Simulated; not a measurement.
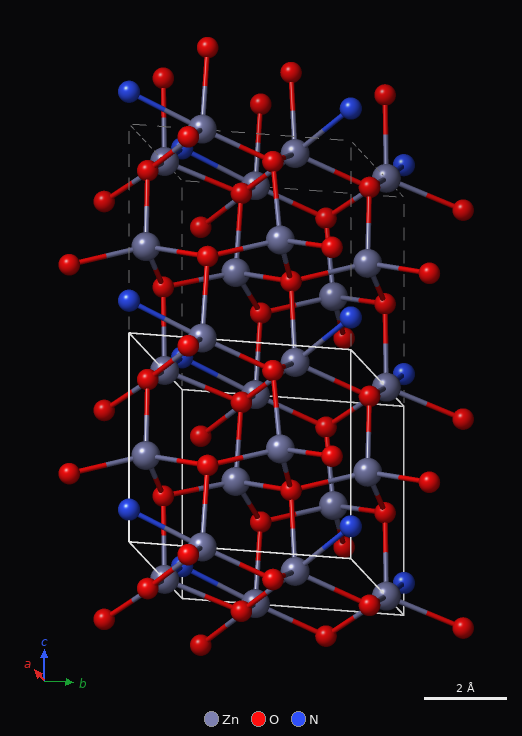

View from a general direction, drawn as a ball-and-stick model. 1×1×2 cells are drawn; the solid outline is the conventional unit cell. Some atoms of the next cells are drawn as well. Cell: a = 5.680 Å, b = 5.680 Å, c = 5.293 Å, α = 90.00°, β = 90.00°, γ = 120.00°.

What structure is drawn here?

- Its composition is Zn6NO6.
- The symmetry is that of P31m (No. 157), on a primitive hexagonal lattice.
- Atoms per cell: 13 (6 Zn, 1 N, 6 O).
- Neighbours within bonding distance: Zn 4 to 5 (mean 4.5), N 3 and O 4.

Source of the structure: a structure listed in the Materials Project, repeated into a supercell with a point defect put in. Later steps of the study changed the cell or its atoms. It was set up as input for a calculation with the program.
